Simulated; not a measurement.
# CrGa₄: what the electrons do

Space group Im-3m; the calculation finds a residual pressure of about 3 GPa at this fixed cell; computed without spin polarisation. The cell comes from a database of computed structures, not from a measurement.

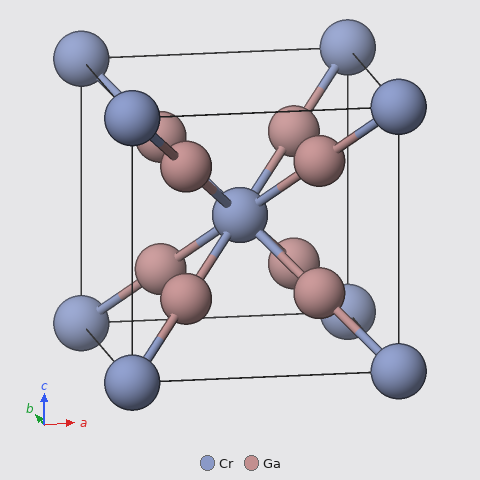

The conventional cell.

Input

```
crystal:
  lattice:
    - [-2.79904136, 2.79904136, 2.79904136]
    - [2.79904136, -2.79904136, 2.79904136]
    - [2.79904136, 2.79904136, -2.79904136]
  atoms:
    - { symbol: Cr, position: [0.0, 0.0, 0.0] }
    - { symbol: Ga, position: [0.0, 0.0, 0.5] }
    - { symbol: Ga, position: [0.0, 0.5, 0.0] }
    - { symbol: Ga, position: [0.5, 0.0, 0.0] }
    - { symbol: Ga, position: [0.5, 0.5, 0.5] }
basis:
  ecutwfc: 420
  fft_grid_basis: typed
kpoints:
  mp_grid: { grid: [8, 8, 8] }
hamiltonian:
  xc: pbe
  pseudopotentials: { kind: paw }
scf:
  occupations: { method: gaussian, width: 0.05 }
output:
  forces: true
  stress: true
  eigenvalues: true
  bader: true
  write_density: true
  volumetric_format: npy
  elf: true
```

Command:

```sh
dft run input.yaml --threads 2 --pin off --max-ram 4096MiB --backend cpu --events-out ev --progress --plain --runs-dir out
```

The picture shows the conventional cell (a = 5.60 Å, b = 5.60 Å, c = 5.60 Å, α = 90.00°, β = 90.00°, γ = 90.00°).

The calculation used DFT PBE, scalar-relativistic, plane waves, PAW.

Core electrons are frozen (PAW), so the maps are meaningful between the atoms, not at the nuclei.

### 1. Bonding charge

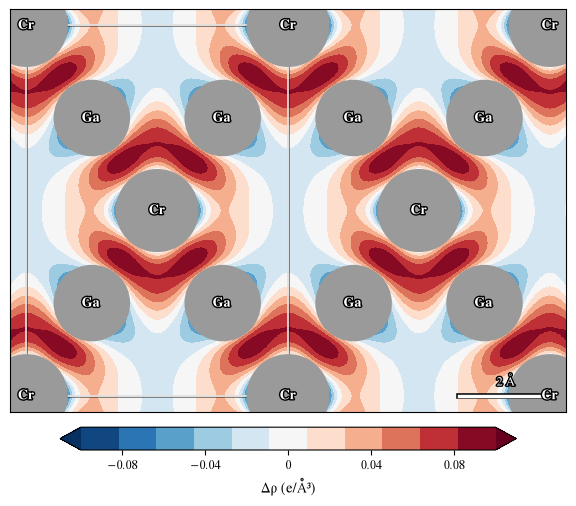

Bonding charge density, ρ(crystal) − Σ ρ(neutral atoms): a map on the (011) plane of the conventional cell, with grey discs over the atomic cores. Cores are masked to 0.9 Å (Cr) and 0.8 Å (Ga).

**Where does charge go when the atoms form this crystal?**

Cr–Ga (2.42 Å): Δρ is +0.09 e/Å³ at the midpoint, where it peaks: a build-up of bond charge.
- Ga–Ga (2.80 Å): Δρ is +0.04 e/Å³ at the midpoint.
- Over the whole cell, outside the masked cores, the largest gain, 0.1 e/Å³, lies 1.1 Å from a gallium nucleus and 1.3 Å from a chromium one, and the largest loss lies at the edge of the masked cores of Cr and Ga.
- The rearranged charge, half the integral of |Δρ|, is about 0.27 e an atom.
- Bader charges: Cr +0.17 and Ga −0.04 e. Among metals such charges hang on how the charge between the atoms is shared out.

### 2. States by energy

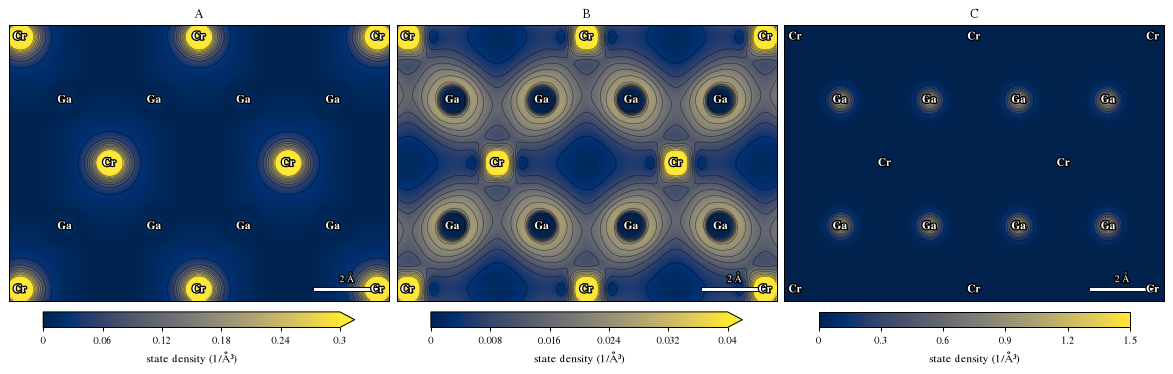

CrGa₄: densities of the states in three energy windows, on the (110) plane of the conventional cell.

**Match the panels to the energy ranges (zero at the Fermi level): −14.6 to −13.9 eV, −6.8 to −3.4 eV and −1.2 to 0.0 eV.**

Panel A: −1.2 to 0.0 eV, the filled states just under the Fermi level, mainly Cr 3d (60 %) and Ga 4p (40 %).
Panel B: −6.8 to −3.4 eV, the middle third of the occupied valence band, mainly Ga 4s (50 %), Ga 4p (35 %) and Cr 3d (10 %).
Panel C: −14.6 to −13.9 eV, a separate group of bands (semicore or deep states), mainly Ga 3d (over 95 %).
The characters are Löwdin shares on a minimal set of atomic orbitals. At the bottom of an sp band the diffuse p orbitals of such a set take a share of s-like charge between the atoms, so the p share there is overstated.

### 3. Change of volume

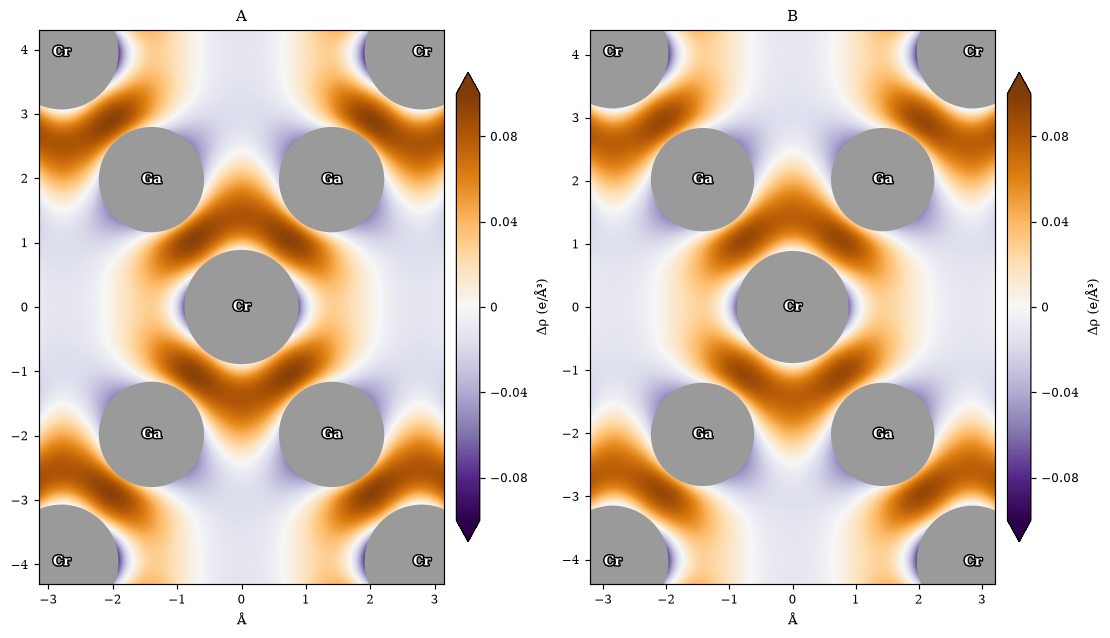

CrGa₄: deformation density on the (11̄0) plane of the conventional cell at two volumes, with the same fractional coordinates and one colour scale. Grey discs cover the cores. Panel B has 106 % of the volume of panel A.

**What changes between the database cell and the scaled one?**

From A to B, Cr–Ga goes from 2.42 to 2.47 Å, and Δρ at its midpoint from +0.093 to +0.088 e/Å³.
From A to B, Ga–Ga goes from 2.80 to 2.85 Å, and Δρ at its midpoint from +0.043 to +0.040 e/Å³.
The pressure is 3.4 GPa in A and −1.9 GPa in B.
The rearranged charge is 0.27 e an atom in A and 0.27 e in B.

### 4. Putting it together

The two pressures give a mean stiffness −ΔP/Δln V of about 91 GPa over this range, with the atoms held at their fractional positions.

Timing: 3 timed runs behind this (inputs of 5 atoms) took 5.9 to 34 s of wall time each, on 2 threads of Arm Neoverse N1. The hosts were shared with other jobs. The program was a development build.
